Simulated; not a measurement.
```
CELL_PARAMETERS angstrom
5.05994 0.00000 0.00000
-2.52997 4.38204 0.00000
0.00000 0.00000 12.47831
ATOMIC_POSITIONS crystal
Ni 0.47753 0.98923 0.99762
Ni 0.16667 0.33333 0.16667
Ni 0.85580 0.67744 0.33571
Ni 0.47753 0.48830 0.99762
Ni 0.85580 0.17836 0.33571
Ni 0.16667 0.83333 0.16667
Ge 0.96686 0.48343 0.50515
Ni 0.66667 0.83333 0.16667
Ni 0.34750 0.17375 0.33049
Ge 0.96686 0.98343 0.00515
Ge 0.66667 0.33333 0.16667
Ge 0.36648 0.68324 0.32819
Ni 0.47753 0.98830 0.49762
Ni 0.16667 0.33333 0.66667
Ni 0.85580 0.67836 0.83571
Ni 0.47753 0.48923 0.49762
Ni 0.85580 0.17744 0.83571
Ni 0.16667 0.83333 0.66667
Ni 0.98583 0.49291 0.00284
Ge 0.66667 0.83333 0.66667
Ge 0.36648 0.18324 0.82819
Ni 0.98583 0.99291 0.50284
Ni 0.66667 0.33333 0.66667
Ni 0.34750 0.67375 0.83049
```

Computed without spin polarisation.

Level of theory: DFT PBE, scalar-relativistic, plane waves, PAW.

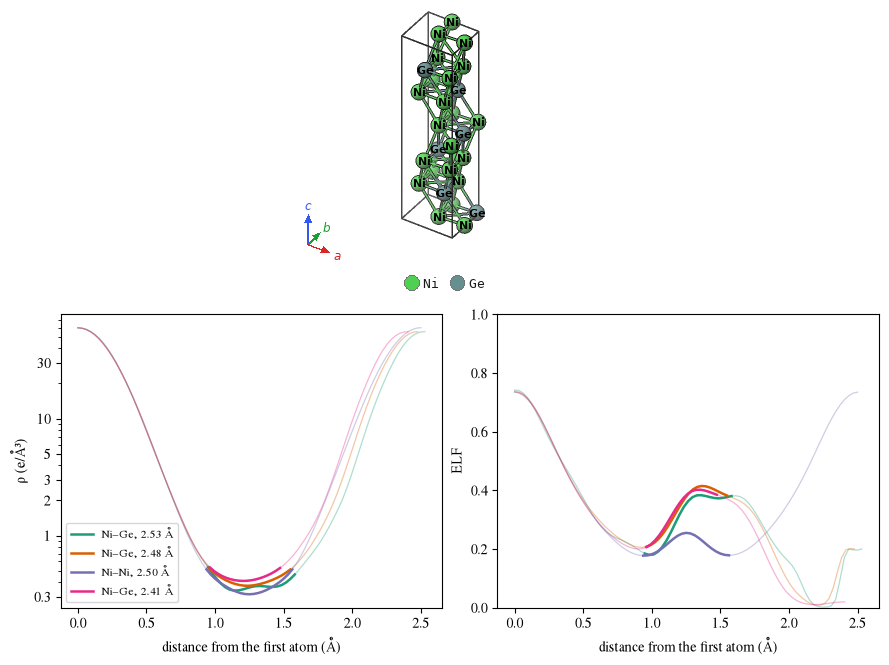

Ni3Ge (interface cell). Valence electron density and ELF along straight lines between neighbouring atoms. Thin, pale parts lie inside the atomic spheres. The structure is drawn too.

The density is the valence pseudo-density of a PAW calculation; it isn't the true density close to the nuclei.

What can be read from the curves?

Ni–Ge (2.53 Å): ρ is about 0.36 e/Å³ halfway; the ELF is about 0.35 at the midpoint.
Ni–Ge (2.48 Å): ρ is about 0.37 e/Å³ halfway; the ELF is about 0.35 at the midpoint.
Ni–Ni (2.50 Å): ρ is about 0.31 e/Å³ halfway; the ELF is about 0.25 at the midpoint (no shared electron pair shows on this line).
Ni–Ge (2.41 Å): ρ at the midpoint is about 0.41 e/Å³; the ELF is about 0.35 at the midpoint.

Time and hardware: a run of the PBE cell relaxation behind this (24 atoms in its input) took 11 min (wall time) on 4 threads of Intel Xeon Gold 6455B (Sapphire Rapids), with a peak memory of 5.8 GiB. Command: `dft run input.yaml --threads 4 --pin off --max-ram 11264MiB --backend cpu --events-out ev --progress --plain --runs-dir out`. The host was shared with other jobs. The program was a development build.
